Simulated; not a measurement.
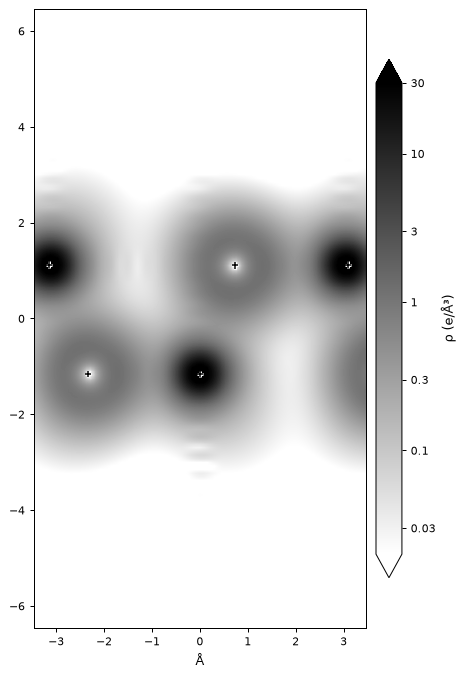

The valence charge density (pseudo) on a plane through atoms (crosses mark nuclei in the plane).

The calculation used an electronic-structure code, DFT PBE+D3(BJ), scalar-relativistic, plane waves, PAW.

Candidates:
A. BN, a = 2.51 Å, b = 2.51 Å, c = 9.88 Å, α = 90.00°, β = 90.00°, γ = 120.00°. Space group R3m; a cell that goes back to a database of computed crystals (as listed there, or changed since), not necessarily the ambient phase.
B. Zr₉H₄CS₁₉ (slab), a = 10.91 Å, b = 10.91 Å, c = 22.73 Å, α = 90.00°, β = 90.00°, γ = 120.00°. 
C. ZnS (slab), a = 7.59 Å, b = 6.24 Å, c = 25.54 Å, α = 90.00°, β = 90.00°, γ = 90.00°. Not relaxed (largest force 1.5 eV/Å).

Which system is this?

Answer. Candidate C: ZnS on the (100) plane of the calculation cell, a cut from vacuum to vacuum, which holds Zn and S. Zn–S (2.33 Å): ρ at the midpoint is about 0.49 e/Å³. Zn–S (2.39 Å): ρ is about 0.46 e/Å³ halfway.

Time and hardware: 3 timed runs behind this (inputs of 2 to 33 atoms) took 7.7 to 17 s of wall time each, on 2 to 4 threads of Arm Neoverse V2 or Intel Xeon 6975P-C (Granite Rapids). The hosts were shared, so the times are rough. The program was a development build.
